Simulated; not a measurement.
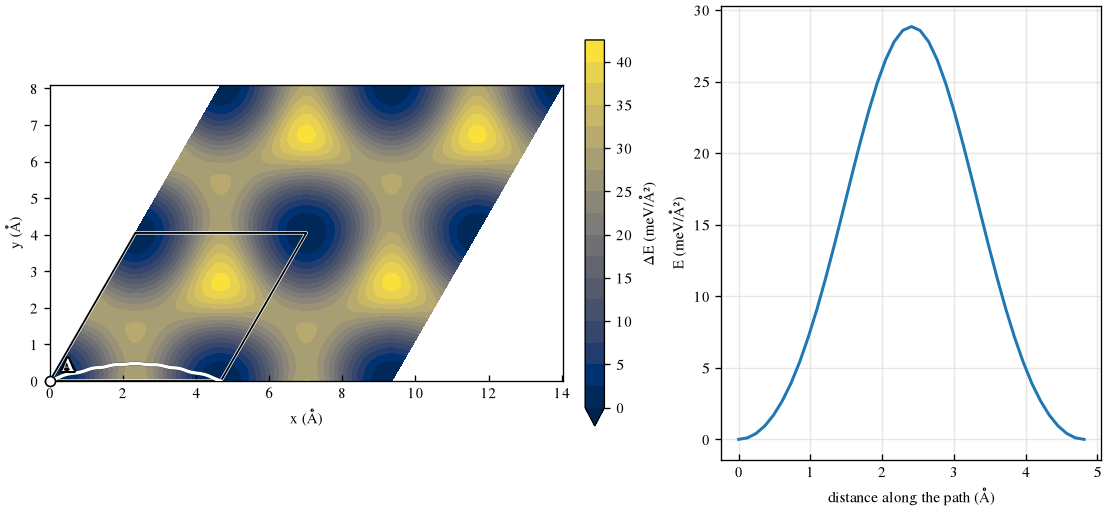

CdTe (P6_3mc, No. 186; 8 atoms in the cell). Gamma surface: rigid slide across a plane, one fault a cell; the plane is (0 0 1) of the conventional cell, and the faces at the cut hold Cd and Te. Places are given modulo a cell vector. The map is drawn in real space over the plane of the slide. Nothing is relaxed (rigid halves, spacing across the cut fixed). The grid has 6 × 6 points; 10 points were computed and 26 follow by symmetry. Energies: meV/Å², counted from the lowest grid point. The calculation used DFT PBE, scalar-relativistic, plane waves, PAW. Settings: cutoff 420 eV, k-mesh 7×7×2 in the order of the run's cell vectors, gaussian smearing 0.05 eV, no spin polarisation.

The picture shows filled contours, a line along the lowest path, the outline of one cell of the 2 × 2 shown, the energy along the path at the right, the start A. Between grid points the surface is interpolated.

Describe the path and its barrier.

The easiest path leads from the well at (0/6, 0/6) of the cell vectors to its copy one period on. Its highest point lies about 29 meV/Å² above the bottom of the first well on the interpolated surface, at about (0.44, 0.12) of the cell vectors. The start is the relaxed structure and all else is held, so a fully relaxed path at this level can only be lower.

PAW datasets: the set soft_1.

Cost: the run behind this (8 atoms in its input) took 8.8 min on 2 threads of Arm Neoverse V1. Launch command: `dft run input.yaml --threads 2 --pin off --max-ram 4096MiB --backend cpu --events-out ev --progress --plain --runs-dir out`. The host was shared, so the time is rough. The program was a development build.
